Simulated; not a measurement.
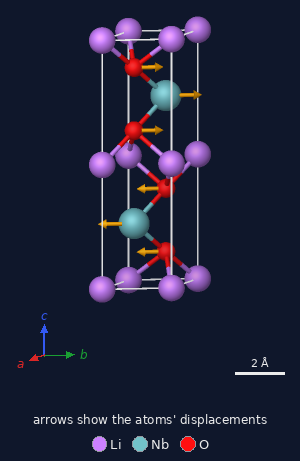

One vibrational mode of solid LiNbO2 at the zone centre. Displacements are drawn as orange arrows; their common scale and sign are arbitrary. Style: ball-and-stick. Shown: the cell of the calculation, slightly off an axis. Only the shorter bonds are drawn.

Level of theory: DFT r2SCAN, scalar-relativistic, plane waves, PAW.

Input file:
```yaml
crystal:
  lattice:
    - [2.9033506418, 0.0, 0.0]
    - [-1.4516753209, 2.5143754119, 0.0]
    - [0.0, 0.0, 10.4353057136]
  atoms:
    - { symbol: Li, position: [0.0, 0.0, 0.0] }
    - { symbol: Li, position: [0.0, 0.0, 0.5] }
    - { symbol: Nb, position: [0.3333333333, 0.6666666667, 0.75] }
    - { symbol: Nb, position: [0.6666666667, 0.3333333333, 0.25] }
    - { symbol: O, position: [0.3333333333, 0.6666666667, 0.1231766292] }
    - { symbol: O, position: [0.6666666667, 0.3333333333, 0.6231766292] }
    - { symbol: O, position: [0.3333333333, 0.6666666667, 0.3768233708] }
    - { symbol: O, position: [0.6666666667, 0.3333333333, 0.8768233708] }
basis:
  ecutwfc: 500
kpoints:
  mp_grid: { grid: [12, 12, 4] }
hamiltonian:
  xc: r2scan
scf:
  occupations: { method: gaussian, width: 0.05 }
output:
  eigenvalues: true
phonons:
  method: fd
  supercell: [1, 1, 1]
  amplitude: 0.02
  eigenvectors: true
  dielectric: false
```

Run as
```bash
dft run input.yaml --threads 2 --pin off --max-ram 5120MiB --backend cpu --events-out ev --progress --plain --runs-dir out
```

Frequencies are those without the non-analytic (LO–TO) term.

> What mode is this, and where does it lie in the spectrum?

This is the E₂g mode (doubly degenerate; one member of the set is drawn) at 71 cm⁻¹, the lowest optical level, Raman-active by symmetry. The Li atoms stay at rest; atoms of one kind move against one another, with no net shift of any sublattice; the kinetic energy is shared as Nb 77 %, O 23 %.

A run of the r2SCAN phonon calculation behind this needed 6.7 min (wall time) on 2 threads of Intel Xeon Platinum 8259CL (Skylake/Cascade Lake), with a peak memory of 3.4 GiB. The host was shared, so the time is rough. The program was a development build.
